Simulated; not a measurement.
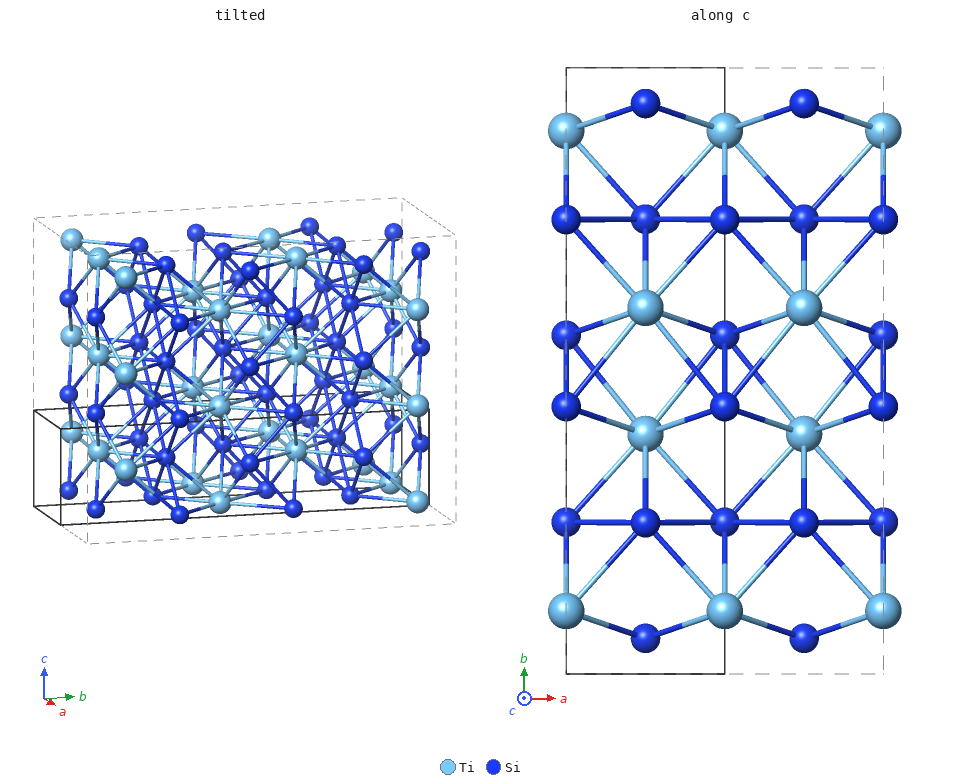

Shown here is a ball-and-stick view of the crystal, taken slightly off an axis and along the c axis. The structure is repeated 2×1×3 times; solid lines mark one conventional unit cell. Cell: a = 3.619 Å, b = 13.832 Å, c = 3.543 Å, α = 90.00°, β = 90.00°, γ = 90.00°.

Summary of the structure:

- Its composition is TiSi$_{2}$.
- Its lattice is base-centred orthorhombic, its space group Cmcm (No. 63).
- One cell contains 4 Ti, 8 Si, 12 atoms in all.
- Neighbours within bonding distance: Ti 10 and Si 8. Some metal-metal contacts may not be counted.

Provenance: a structure listed in the Materials Project. It was relaxed with DFT PBE, scalar-relativistic, plane waves, PAW under a constraint or pressure on the cell, so some stress remains.

Timing: the PBE cell relaxation behind this (12 atoms in its input) took 6.7 min of wall time on one thread of Intel Xeon Platinum 8375C (Ice Lake), with a peak memory of 0.98 GiB. The host was shared, so the time is rough. The program was a development build.
